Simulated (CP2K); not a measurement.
# Geometry relaxation, with input and output: GaP (part 3 of 4)

The same run, continued: GaP (F-43m, 2 atoms in the cell); DFT, PBE, Gaussian and plane waves, basis SZV-MOLOPT-SR-GTH, GTH potentials (CP2K 2026.2); 5×5×5 k-mesh. The structure derives from an entry of the Crystallography Open Database. The geometry comes from this level: r2SCAN.

Geometry of the input (Å; fractional positions):
```
3.8543  0.0000  0.0000
1.9272  3.3379  0.0000
1.9272  1.1126  3.1470
Ga -0.0000  0.0000  0.0000
P  0.2500  0.2500  0.2500
```

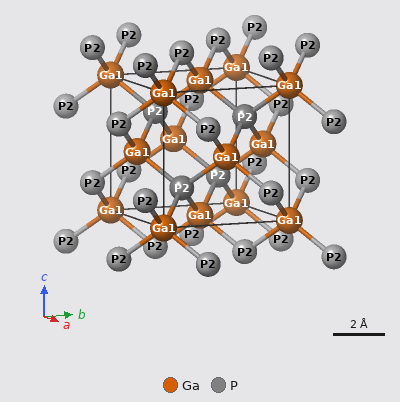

*The starting structure (ball-and-stick view of the cell 4 times as large as that of the calculation, set on its symmetry axes, seen slightly off an axis; neighbours outside the cell are drawn fainter; atoms are numbered from 1 in the order of the input).*

### Log, continued
```
 CELL| Volume [angstrom^3]:                                            43.987073
 CELL| Vector a [angstrom]:       3.939     0.000     0.000   |a| =     3.938850
 CELL| Vector b [angstrom]:       1.927     3.436     0.000   |b| =     3.939125
 CELL| Vector c [angstrom]:       1.927     1.113     3.251   |c| =     3.939257
 CELL| Angle (b,c), alpha [degree]:                                    60.944572
 CELL| Angle (a,c), beta  [degree]:                                    60.711749
 CELL| Angle (a,b), gamma [degree]:                                    60.710667
 CELL| Numerically orthorhombic:                                              NO
 CELL| Periodicity                                                           XYZ

 Extrapolation method: initial_guess

 Number of electrons:                                                         18
 Number of occupied orbitals:                                                  9
 Number of molecular orbitals:                                                13

 Number of orbital functions:                                                 13
 Number of independent orbital functions:                                     13

 SCF WAVEFUNCTION OPTIMIZATION

  ------------------------------------------------------------------------------
     1 Broy./Diag. 0.30E+00    0.8     1.15091778       -81.1201875168 -8.11E+01
     2 Broy./Diag. 0.30E+00    1.2     0.05351808       -81.3037607590 -1.84E-01
     3 Broy./Diag. 0.30E+00    1.0     0.05468586       -81.2490595217  5.47E-02
     4 Broy./Diag. 0.30E+00    1.0     0.00526706       -81.1882864003  6.08E-02
     5 Broy./Diag. 0.30E+00    1.0     0.00079433       -81.1768906519  1.14E-02
     6 Broy./Diag. 0.30E+00    1.1     0.00018256       -81.1746658956  2.22E-03
     7 Broy./Diag. 0.30E+00    1.0     0.00000557       -81.1745129041  1.53E-04
     8 Broy./Diag. 0.30E+00    1.0     0.00000450       -81.1746012272 -8.83E-05
     9 Broy./Diag. 0.30E+00    1.0     0.00000021       -81.1746027337 -1.51E-06

  *** SCF run converged in     9 steps ***

  Electronic density on regular grids:        -17.9999999108        0.0000000892
  Core density on regular grids:               17.9999999983       -0.0000000017
  Total charge density on r-space grids:        0.0000000875
  Total charge density g-space grids:           0.0000000875

  Overlap energy of the core charge distribution:               0.00000000012214
  Self energy of the core charge distribution:               -113.69477796600728
  Core Hamiltonian energy:                                     32.94989280739220
  Hartree energy:                                              11.47754328381055
  Exchange-correlation energy:                                -11.90726085900713
  Electronic entropic energy:                                  -0.00000000000000
  Fermi energy:                                                 0.18991442374768

  Total energy:                                               -81.17460273368951
  Total energy (extrapolated to T->0):                        -81.17460273368951

 ENERGY| Total FORCE_EVAL ( QS ) energy [hartree]            -81.174602971497450

 FORCES| Atomic forces [hartree/bohr]
 FORCES|   Atom     x               y               z               |f|
 FORCES|      1 -2.55997018E-03 -1.93656648E-03 -1.39235042E-03   3.49891080E-03
 FORCES|      2  2.88778657E-03  2.12511479E-03  1.52698519E-03   3.89706402E-03
 FORCES| Sum     3.27816393E-04  1.88548311E-04  1.34634766E-04
 FORCES| Total atomic force                                       4.01423185E-04

 STRESS| Analytical stress tensor [bar]
 STRESS|                        x                   y                   z
 STRESS|      x        1.69770130747E+04   1.64119257162E+04   1.17305309626E+04
 STRESS|      y        1.64119257162E+04  -4.04013004755E+03   9.74321051197E+03
 STRESS|      z        1.17305309626E+04   9.74321051197E+03  -1.07970600187E+04
 STRESS| 1/3 Trace                                             7.13274336147E+02
 STRESS| Determinant                                           6.34461608290E+12

 STRESS| Eigenvectors and eigenvalues of the analytical stress tensor [bar]
 STRESS|                        1                   2                   3
 STRESS| Eigenvalues  -1.77310406992E+04  -1.14313219846E+04   3.13021856923E+04
 STRESS|      x          -0.002763419523     -0.578975231133      0.815340447450
 STRESS|      y          -0.577614981400      0.666495451774      0.471322337712
 STRESS|      z           0.816304659288      0.469650396039      0.336266573905

 SPGR STRESS| Symmetrized stress tensor [GPa]
 SPGR STRESS|                        x                   y                   z
 SPGR STRESS|      x        1.07635121897E-01  -1.33523309344E-03  -9.54298229530E-04
 SPGR STRESS|      y       -1.33523309344E-03   1.09166569930E-01  -1.10267339411E-03
 SPGR STRESS|      z       -9.54298229530E-04  -1.10267339411E-03   1.09932260321E-01
 SPGR STRESS| 1/3 Trace                                             1.08911317382E-01
 SPGR STRESS| Determinant                                           1.29129223367E-03

 SPGR STRESS| Eigenvectors and eigenvalues of the symmetrized stress tensor [GPa]
 SPGR STRESS|                        1                   2                   3
 SPGR STRESS| Eigenvalues   1.06325480920E-01   1.09691805019E-01   1.10716666208E-01
 SPGR STRESS|      x           0.781638809291     -0.623728474020     -0.001887460729
 SPGR STRESS|      y           0.507877437104      0.638208406121     -0.578576303729
 SPGR STRESS|      z           0.362079108333      0.451279094413      0.815626077473

 OPT| **************************************************************************
 OPT| Step number                                                              3
 OPT| Optimization method                                                   BFGS
 OPT| Total energy [hartree]                                      -81.1746029715
 OPT| Internal pressure [bar]                                    1089.1131738230
 OPT| Effective energy change [hartree]                             0.0000217200
 OPT| Predicted energy change [hartree]                            -0.0000381274
 OPT| Scaling factor                                                0.0000000000
 OPT| Step size                                                     0.0225547849
 OPT| Trust radius                                                  0.4724315332
 OPT| Decrease in energy                                                      NO
 OPT| Used time [s]                                                       10.796
 OPT|
 OPT| Maximum step size                                             0.0225547849
 OPT| Convergence limit for maximum step size                       0.0030000000
 OPT| Maximum step size is converged                                          NO
 OPT|
 OPT| RMS step size                                                 0.0104085723
 OPT| Convergence limit for RMS step size                           0.0015000000
 OPT| RMS step size is converged                                              NO
 OPT|
 OPT| Maximum gradient                                              0.0001805639
 OPT| Convergence limit for maximum gradient                        0.0003000000
 OPT| Maximum gradient is converged                                          YES
 OPT|
 OPT| RMS gradient                                                  0.0000833311
 OPT| Convergence limit for RMS gradient                            0.0003000000
 OPT| RMS gradient is converged                                              YES
 OPT|
 OPT| Pressure deviation [bar]                                   1089.1131738230
 OPT| Pressure tolerance [bar]                                    300.0000000000
 OPT| Pressure is converged                                                   NO
 OPT| **************************************************************************
 OPT| Estimated peak process memory after this step [MiB]                    270

 --------------------------
 OPTIMIZATION STEP:      4
 --------------------------

 CELL| Volume [angstrom^3]:                                            44.052609
 CELL| Vector a [angstrom]:       3.940     0.000     0.000   |a| =     3.940391
 CELL| Vector b [angstrom]:       1.927     3.437     0.000   |b| =     3.940675
 CELL| Vector c [angstrom]:       1.927     1.113     3.252   |c| =     3.940812
 CELL| Angle (b,c), alpha [degree]:                                    60.961366
 CELL| Angle (a,c), beta  [degree]:                                    60.724464
 CELL| Angle (a,b), gamma [degree]:                                    60.723344
 CELL| Numerically orthorhombic:                                              NO
 CELL| Periodicity                                                           XYZ

 Extrapolation method: initial_guess

 Number of electrons:                                                         18
 Number of occupied orbitals:                                                  9
 Number of molecular orbitals:                                                13

 Number of orbital functions:                                                 13
 Number of independent orbital functions:                                     13

 SCF WAVEFUNCTION OPTIMIZATION

  ------------------------------------------------------------------------------
     1 Broy./Diag. 0.30E+00    0.8     1.15018543       -81.1194880019 -8.11E+01
     2 Broy./Diag. 0.30E+00    1.0     0.05366200       -81.3040364580 -1.85E-01
     3 Broy./Diag. 0.30E+00    1.0     0.05475440       -81.2492992386  5.47E-02
     4 Broy./Diag. 0.30E+00    1.1     0.00527870       -81.1882983333  6.10E-02
     5 Broy./Diag. 0.30E+00    1.0     0.00079859       -81.1768890215  1.14E-02
     6 Broy./Diag. 0.30E+00    1.1     0.00018349       -81.1746555060  2.23E-03
     7 Broy./Diag. 0.30E+00    1.0     0.00000559       -81.1745022330  1.53E-04
     8 Broy./Diag. 0.30E+00    1.2     0.00000462       -81.1745912279 -8.90E-05
     9 Broy./Diag. 0.30E+00    1.3     0.00000021       -81.1745927551 -1.53E-06

  *** SCF run converged in     9 steps ***

  Electronic density on regular grids:        -17.9999999101        0.0000000899
  Core density on regular grids:               17.9999999983       -0.0000000017
  Total charge density on r-space grids:        0.0000000882
  Total charge density g-space grids:           0.0000000882

  Overlap energy of the core charge distribution:               0.00000000011938
  Self energy of the core charge distribution:               -113.69477796600728
  Core Hamiltonian energy:                                     32.94823080396888
  Hartree energy:                                              11.47852042352972
  Exchange-correlation energy:                                -11.90656601670509
  Electronic entropic energy:                                  -0.00000000000001
  Fermi energy:                                                 0.18916955322709

  Total energy:                                               -81.17459275509438
  Total energy (extrapolated to T->0):                        -81.17459275509438

 ENERGY| Total FORCE_EVAL ( QS ) energy [hartree]            -81.174593040424938

 FORCES| Atomic forces [hartree/bohr]
 FORCES|   Atom     x               y               z               |f|
 FORCES|      1 -2.60035239E-03 -1.96463174E-03 -1.41290748E-03   3.55217088E-03
 FORCES|      2  2.92105638E-03  2.14894418E-03  1.54453310E-03   3.94158775E-03
 FORCES| Sum     3.20703991E-04  1.84312447E-04  1.31625622E-04
 FORCES| Total atomic force                                       3.92616139E-04

 STRESS| Analytical stress tensor [bar]
 STRESS|                        x                   y                   z
 STRESS|      x        1.60770520225E+04   1.65966508611E+04   1.18649205726E+04
 STRESS|      y        1.65966508611E+04  -5.16506520602E+03   9.86352781930E+03
 STRESS|      z        1.18649205726E+04   9.86352781930E+03  -1.20035596643E+04
 STRESS| 1/3 Trace                                            -3.63857615941E+02
 STRESS| Determinant                                           7.35073719219E+12

 STRESS| Eigenvectors and eigenvalues of the analytical stress tensor [bar]
 STRESS|                        1                   2                   3
 STRESS| Eigenvalues  -1.90238031881E+04  -1.26391630830E+04   3.05713934232E+04
 STRESS|      x          -0.002829177642     -0.579159742202      0.815209168721
 STRESS|      y          -0.577599237991      0.666419697319      0.471448732417
 STRESS|      z           0.816315573799      0.469530382443      0.336407645479

 SPGR STRESS| Symmetrized stress tensor [GPa]
 SPGR STRESS|                        x                   y                   z
 SPGR STRESS|      x        2.24555038648E-03  -2.83533251308E-05  -2.02681179023E-05
 SPGR STRESS|      y       -2.83533251308E-05   2.27806642676E-03  -2.34196862330E-05
 SPGR STRESS|      z       -2.02681179023E-05  -2.34196862329E-05   2.29432370727E-03
 SPGR STRESS| 1/3 Trace                                             2.27264684017E-03
 SPGR STRESS| Determinant                                           1.17326038101E-08

 SPGR STRESS| Eigenvectors and eigenvalues of the symmetrized stress tensor [GPa]
 SPGR STRESS|                        1                   2                   3
 SPGR STRESS| Eigenvalues   2.21773483882E-03   2.28922021350E-03   2.31098546819E-03
 SPGR STRESS|      x           0.781596375159     -0.623781543231     -0.001921629987
 SPGR STRESS|      y           0.507895983051      0.638174555934     -0.578597361348
 SPGR STRESS|      z           0.362144690335      0.451253612155      0.815611059746

 OPT| **************************************************************************
 OPT| Step number                                                              4
 OPT| Optimization method                                                   BFGS
 OPT| Total energy [hartree]                                      -81.1745930404
 OPT| Internal pressure [bar]                                      22.7264684017
 OPT| Effective energy change [hartree]                             0.0000099311
 OPT| Predicted energy change [hartree]                            -0.0000008225
 OPT| Scaling factor                                                0.0000000000
 OPT| Step size                                                     0.0035650510
 OPT| Trust radius                                                  0.4724315332
 OPT| Decrease in energy                                                      NO
 OPT| Used time [s]                                                       11.600
 OPT|
 OPT| Maximum step size                                             0.0035650510
 OPT| Convergence limit for maximum step size                       0.0030000000
 OPT| Maximum step size is converged                                          NO
 OPT|
 OPT| RMS step size                                                 0.0016451984
 OPT| Convergence limit for RMS step size                           0.0015000000
 OPT| RMS step size is converged                                              NO
 OPT|
 OPT| Maximum gradient                                              0.0000037719
 OPT| Convergence limit for maximum gradient                        0.0003000000
 OPT| Maximum gradient is converged                                          YES
 OPT|
 OPT| RMS gradient                                                  0.0000017407
 OPT| Convergence limit for RMS gradient                            0.0003000000
 OPT| RMS gradient is converged                                              YES
 OPT|
 OPT| Pressure deviation [bar]                                     22.7264684017
 OPT| Pressure tolerance [bar]                                    300.0000000000
 OPT| Pressure is converged                                                  YES
 OPT| **************************************************************************
 OPT| Estimated peak process memory after this step [MiB]                    270

 --------------------------
 OPTIMIZATION STEP:      5
 --------------------------

 CELL| Volume [angstrom^3]:                                            44.054008
 CELL| Vector a [angstrom]:       3.940     0.000     0.000   |a| =     3.940423
 CELL| Vector b [angstrom]:       1.927     3.437     0.000   |b| =     3.940708
 CELL| Vector c [angstrom]:       1.927     1.113     3.252   |c| =     3.940845
 CELL| Angle (b,c), alpha [degree]:                                    60.961724
 CELL| Angle (a,c), beta  [degree]:                                    60.724735
 CELL| Angle (a,b), gamma [degree]:                                    60.723615
 CELL| Numerically orthorhombic:                                              NO
 CELL| Periodicity                                                           XYZ

 Extrapolation method: initial_guess
```

Time and hardware: the PBE relaxation behind this (2 atoms in its input) took 81 s of wall time on 2 threads of Intel Xeon at 2.5 GHz (Skylake/Cascade Lake). Launch command: `cp2k.psmp -i run.inp`. The host was shared with other jobs.
